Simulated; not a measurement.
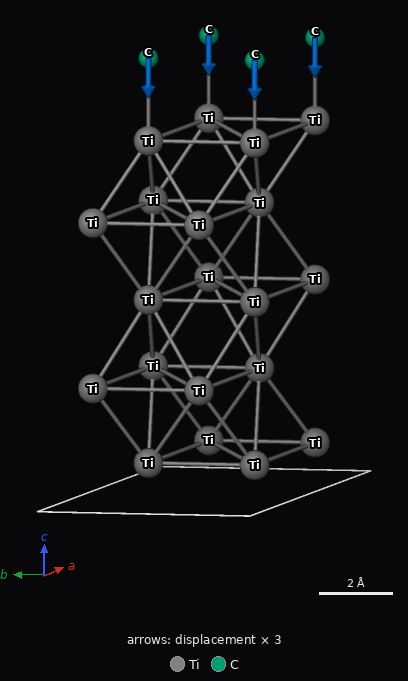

A constrained relaxation of a slab of composition Ti₅C (cut from the P6_3/mmc phase). The starting structure is drawn; blue arrows show the displacements, magnified 3 times.

Style: ball-and-stick. Shown: the 2 × 2 repeat of the cell, outlined in the plane, without the vacuum, from a free direction.

Case: C over the place (0/4, 0/4) of the surface cell, its height relaxed. The slab is the (0 0 1) face of Ti with C on it. 5 atoms are held fixed.

All numbers below come from DFT r2SCAN, scalar-relativistic, plane waves, PAW.

Input
```yaml
crystal:
  lattice:
    - [2.935796943, 0.0, 0.0]
    - [-1.4678984715, 2.542474733, 0.0]
    - [0.0, 0.0, 28.2723858137]
  atoms:
    - { symbol: Ti, position: [0.6666666667, 0.3333333333, 0.3006467178] }
    - { symbol: Ti, position: [0.3333333333, 0.6666666667, 0.3826382578] }
    - { symbol: Ti, position: [0.6666666667, 0.3333333333, 0.4651113222] }
    - { symbol: Ti, position: [0.3333333333, 0.6666666667, 0.5494892943] }
    - { symbol: Ti, position: [0.6666666667, 0.3333333333, 0.6254777747] }
    - { symbol: C, position: [0.6666666667, 0.3333333333, 0.7089514517] }
basis:
  ecutwfc: 500
kpoints:
  mp_grid: { grid: [12, 12, 1] }
hamiltonian:
  xc: r2scan
scf:
  occupations: { method: gaussian, width: 0.1 }
output:
  forces: true
  eigenvalues: true
relax:
  adjacent_minimum: "off"
  f_tol: 0.02
  max_steps: 25
  constraints: [{ sites: [0, 1, 2, 3, 4] }, { site: 5, fix: xy }]
efield:
  axis: 3
  dipole_correction: true
  ramp_width: 0.04
```

Command:
```bash
dft run input.yaml --threads 2 --pin off --max-ram 5120MiB --backend cpu --events-out ev --progress --plain --runs-dir out
```

Q: Atoms of which element are displaced furthest, and by how much?

A: Carbon: up to 0.39 Å, against 0.00 Å for titanium.

Q: What did the optimiser do to the structure, and how much energy did it gain?

A: The atom that moves furthest is C6 (0.39 Å along the normal (−c)). Ti stays in place. The cell stays as it was. Some distances before and after: Ti5–C6 2.360 → 1.969 Å. Over 2 accepted moves (3 points after the start) the energy falls by 0.562 eV per cell of the calculation. Largest force component left free by the constraints: 2.2 eV/Å at the start, 0.0058 eV/Å at the end. 1 step only repeated the SCF at the same geometry.

Limits of the set-up: the periodic images lie only 2.9 Å apart, so the values are limited by the cell's size.

Timing: the r2SCAN relaxation behind this (6 atoms in its input) took 51 s (wall time) on 2 threads of Intel Xeon Platinum 8488C (Sapphire Rapids), with a peak memory of 1 GiB. The host was shared, so the time is rough. The program was a development build.
